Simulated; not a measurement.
Start from this file.

```xyz
8
Lattice="6.9060 0.0000 0.0000 0.0000 3.7908 0.0000 0.0000 0.0000 5.2504" Properties=species:S:1:pos:R:3 pbc="T T T"
Hf    1.2133    0.9477    3.2863
Hf    2.2396    2.8431    0.6611
Hf    4.6663    0.9477    4.5893
Hf    5.6926    2.8431    1.9641
Si    0.2976    0.9477    0.7340
Si    3.1554    2.8431    3.3591
Si    3.7506    0.9477    1.8912
Si    6.6083    2.8431    4.5164
```

Question: Work out the structure from the coordinates.

Answer: The stoichiometry is HfSi. It belongs to space group Pnma (No. 62) and has a primitive orthorhombic lattice. With Z = 4, the cell contains 4 Hf, 4 Si. The coordination shell of Hf holds seven Si at 2.71 to 2.90 Å. Si is surrounded by seven Hf and two Si (2.71 to 2.90 Å to Hf, 2.47 Å to Si). Some metal-metal contacts may not be counted. The bonds build a three-dimensional framework.

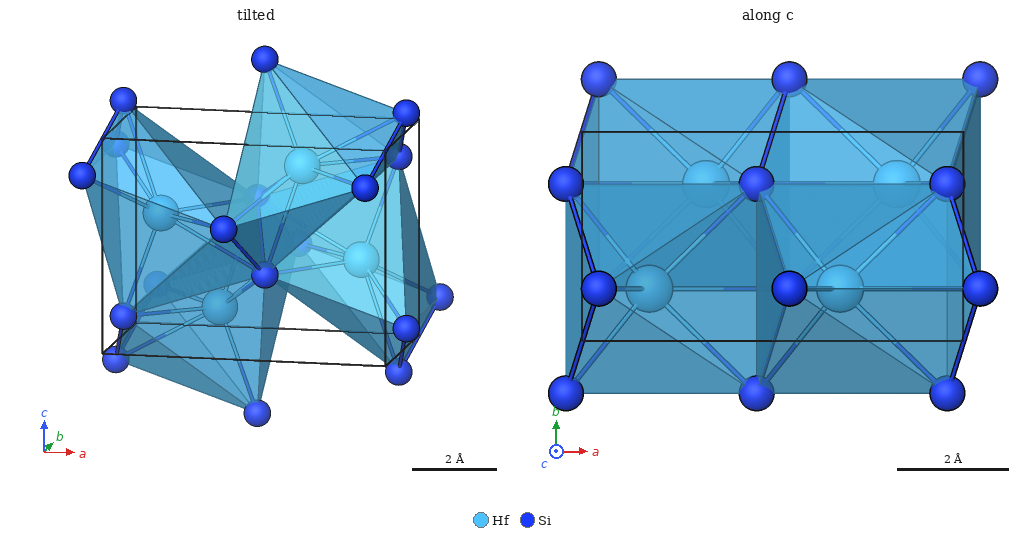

Polyhedral drawing of the structure, looking slightly off an axis and along the c axis. The conventional unit cell is drawn as a box. Some neighbours outside the box are added.

It goes back to a structure as deposited in the Crystallography Open Database. Earlier steps of the study may have refined or changed the cell and positions. It was set up as input for a calculation with the program.

Run time: a run of the PBE phonon calculation behind this was stopped at its time limit after 15 min of wall time on one thread of Arm Neoverse V1, with a peak memory of 1.9 GiB. The command was `dft run input.yaml --threads 1 --pin off --max-ram 2560MiB --backend cpu --events-out ev --progress --plain --runs-dir out`. The host was shared, so the time is rough. The program was a development build.
